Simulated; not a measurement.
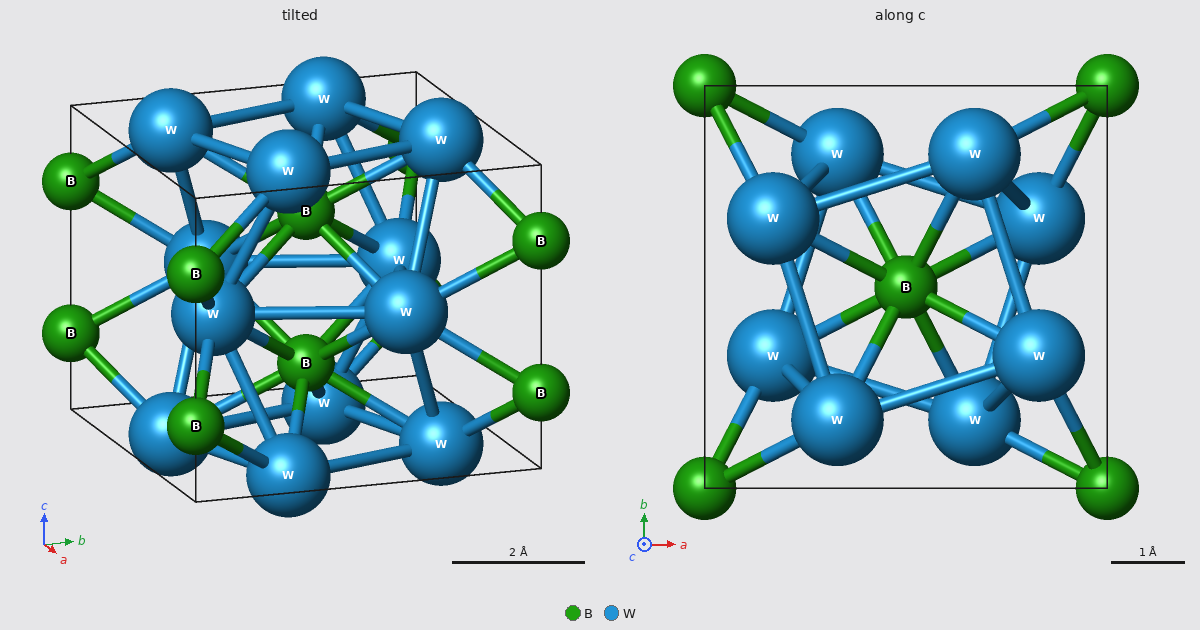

Crystal structure, ball-and-stick style, seen slightly off an axis and along the c axis. The edges of the conventional unit cell are marked. Cell: a = 5.58 Å, b = 5.58 Å, c = 4.79 Å, α = 90.00°, β = 90.00°, γ = 90.00°.

It derives from a structure as deposited in the Crystallography Open Database. Earlier steps of the study may have refined or changed the cell and positions. It went into a calculation with the program.

**State composition, symmetry and coordination.**

The compound is BW$_{2}$. The atoms follow space group I4/mcm (No. 140); the Bravais lattice is body-centred tetragonal. Atoms per cell: 12 (4 B, 8 W). Counting atoms within bonding range gives coordination numbers of B 8 and W 11. Some metal-metal contacts may not be counted.

The numbers come from an electronic-structure code, DFT PBEsol, scalar-relativistic, plane waves, PAW, using wavefunction cutoff 420 eV, k-points about 0.17 Å⁻¹ apart, Gaussian smearing of 0.1 eV, no spin polarisation.

**Metal, semiconductor or insulator?**

No gap: in this calculation bands cross the Fermi level.

**Predict the Bader charges.**

B -0.92 e; W +0.46 e.

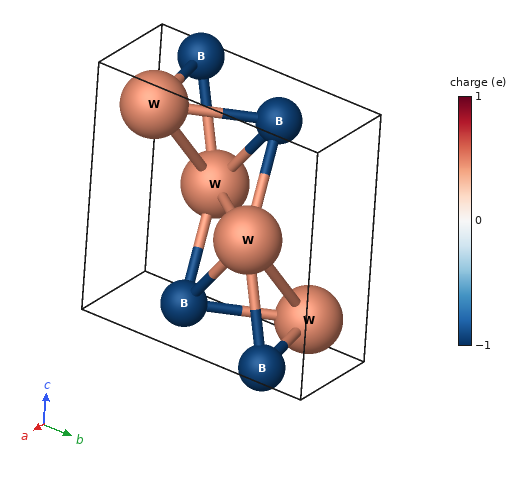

The atoms coloured by those charges. The run's cell of 6 atoms is drawn, so axes and origin can differ from the first picture.

**Is the geometry at rest?**

No. All forces vanish to within 0.01 eV/Å. The pressure is -8.0 GPa, so the cell would contract.

The PBEsol single point behind this (6 atoms in its input) needed 52 s of wall time on 2 threads of Arm Neoverse V2, with a peak memory of 0.75 GiB. Launch command: `dft run input.yaml --threads 2 --pin off --max-ram 5120MiB --backend cpu --events-out ev --progress --plain --runs-dir out`. The host was shared, and the program was a development build.
